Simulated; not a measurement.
## Cr3Rh: an electron-density study

Space group Pm-3n; computed without spin polarisation. The cell comes from a database of computed structures, not from a measurement.

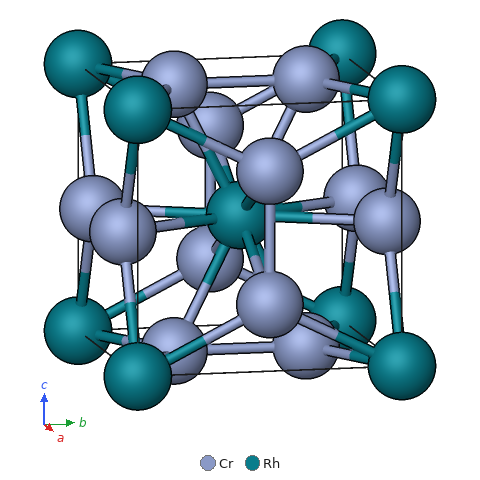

The conventional cell.

Input file:

```
crystal:
  lattice:
    - [4.63773, 0.0, 0.0]
    - [0.0, 4.63773, 0.0]
    - [0.0, 0.0, 4.63773]
  atoms:
    - { symbol: Cr, position: [0.25, 0.0, 0.5] }
    - { symbol: Cr, position: [0.75, 0.0, 0.5] }
    - { symbol: Cr, position: [0.0, 0.5, 0.25] }
    - { symbol: Cr, position: [0.0, 0.5, 0.75] }
    - { symbol: Cr, position: [0.5, 0.75, 0.0] }
    - { symbol: Cr, position: [0.5, 0.25, 0.0] }
    - { symbol: Rh, position: [0.0, 0.0, 0.0] }
    - { symbol: Rh, position: [0.5, 0.5, 0.5] }
basis:
  ecutwfc: 420
  fft_grid_basis: typed
kpoints:
  mp_grid: { grid: [8, 8, 8] }
hamiltonian:
  xc: pbe
  pseudopotentials: { kind: paw }
scf:
  occupations: { method: gaussian, width: 0.05 }
output:
  forces: true
  stress: true
  eigenvalues: true
  bader: true
  write_density: true
  volumetric_format: npy
  elf: true
```

Command:

```sh
dft run input.yaml --threads 2 --pin off --max-ram 4096MiB --backend cpu --events-out ev --progress --plain --runs-dir out
```

The picture shows the conventional cell (a = 4.64 Å, b = 4.64 Å, c = 4.64 Å, α = 90.00°, β = 90.00°, γ = 90.00°).

All numbers below come from an electronic-structure code, DFT PBE, scalar-relativistic, plane waves, PAW.

Core electrons are frozen (PAW), so the maps are meaningful between the atoms, not at the nuclei.

### 1. Bonding charge

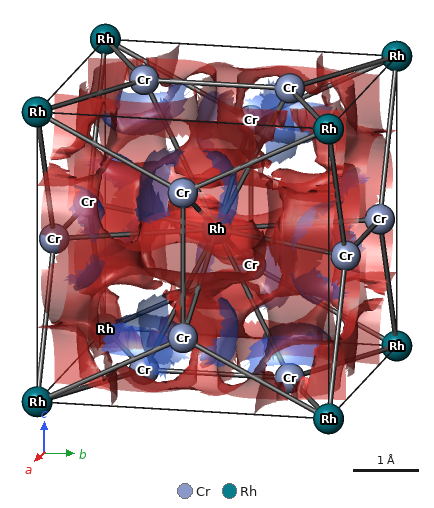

Deformation density (self-consistent density less superposed neutral spherical atoms): red surfaces at +0.06 and blue ones at −0.06 e/Å³, in the conventional cell seen slightly off an axis (the regions close to the nuclei are left out). Cores are masked to 0.9 Å (Cr) and 0.9 Å (Rh).

Read the map: where is density gained and where lost?

Answer. Cr–Cr (2.32 Å): Δρ is +0.12 e/Å³ at the midpoint, where it peaks: a build-up of bond charge.
- Cr–Rh (2.59 Å): Δρ is +0.07 e/Å³ at the midpoint.
- Over the whole cell, outside the masked cores, the largest gain, 0.12 e/Å³, lies 1.2 Å from a chromium nucleus, and the largest loss lies at the edge of the masked core of Cr.
- In all about 0.41 e an atom is rearranged against the free atoms.
- Bader charges: Cr +0.43 and Rh −1.29 e. Among metals such charges hang on how the charge between the atoms is shared out.

### 2. One group of states

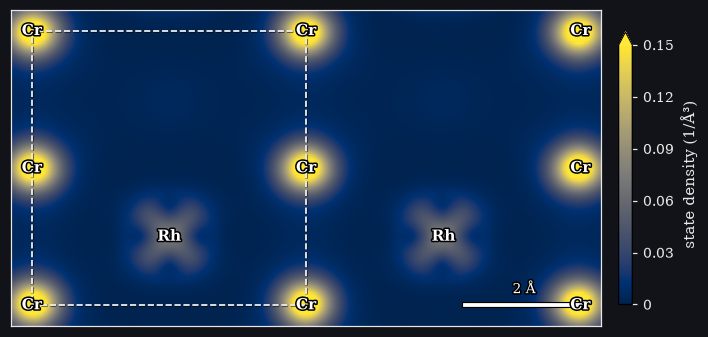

Density of the Kohn–Sham states from −0.25 to +0.25 eV about the Fermi level (the states at the Fermi level), scaled to one electron a cell: a map on the (010) plane of the conventional cell.

What is the character of these states?

Answer. Projected on a minimal set of atomic orbitals (Löwdin), they are Cr 3d (80 %) and Rh 4d (20 %).
- In space (atomic cells sized by Bader volumes) the density divides as Cr about 80 % and Rh about 20 %.
- It nearly vanishes midway along the shortest Cr–Rh contact.

### 3. Change of volume

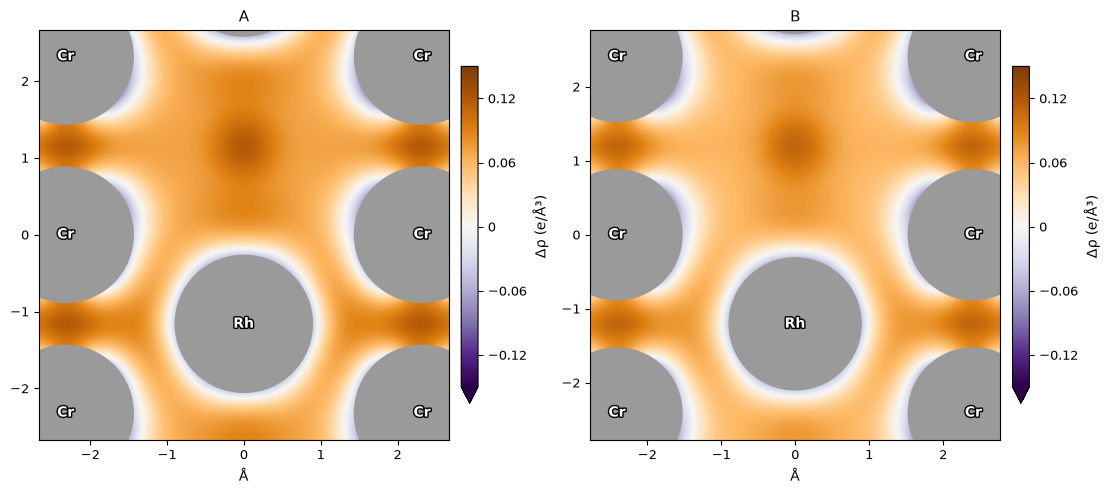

Cr3Rh: deformation density on the (010) plane of the conventional cell at two volumes, with the same fractional coordinates and one colour scale. Grey discs cover the cores.

How do the two volumes compare, and how does the bonding charge respond?

Answer. B is the larger cell: B has 112 % of the volume of A. From A to B, Cr–Rh goes from 2.59 to 2.69 Å, and Δρ at its midpoint from +0.07 to +0.06 e/Å³. The pressure is −2 GPa in A and −23 GPa in B. The rearranged charge is 0.41 e an atom in A and 0.41 e in B.

### 4. Putting it together

The two pressures give a mean stiffness −ΔP/Δln V of about 190 GPa over this range, with the atoms held at their fractional positions.

Run times: 30 s (base cell), 10 s (state densities) and 33 s (scaled cell), on 2 threads of Intel(R) Xeon(R) Processor @ 2.70GHz, on a shared host.
